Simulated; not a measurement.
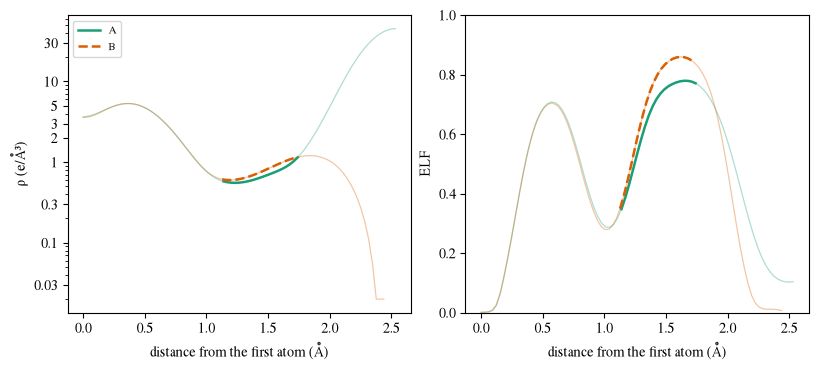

The picture shows: WSeS. Valence charge density (pseudo) and electron localisation function along straight lines between neighbouring atoms. Thin, pale parts lie inside the atomic spheres.

Space group P-6m2 (the run itself found P3m1); a cell that goes back to a database of computed crystals (as listed there, or changed since), not necessarily the ambient phase; started from the database structure prototype, which need not be the ambient phase; changed on purpose from its base cell (hydrostatic strain +1.9%).

Theory: DFT, PBE, plane waves, PAW.

Core electrons are frozen (PAW), and the valence fields are smoothed inside the atomic spheres.

Which curve belongs to which contact (W–S and W–Se)? The first atom named is at distance zero.

Curve A: W–Se (2.53 Å): ρ is about 0.56 e/Å³ halfway; the ELF is about 0.55 at the midpoint. Curve B: W–S (2.44 Å): the density is about 0.6 e/Å³ at the midpoint; the ELF peaks at about 0.85 in the valence shell of S, 0.8 Å from its nucleus, and is about 0.50 at the midpoint.

Time and hardware: the PBE single point behind this (6 atoms in its input) took 6.7 s of wall time on 4 threads of AMD EPYC 7R43 (Zen 3), with a peak memory of 0.56 GiB. The host was shared, so the time is rough. The program was a development build.
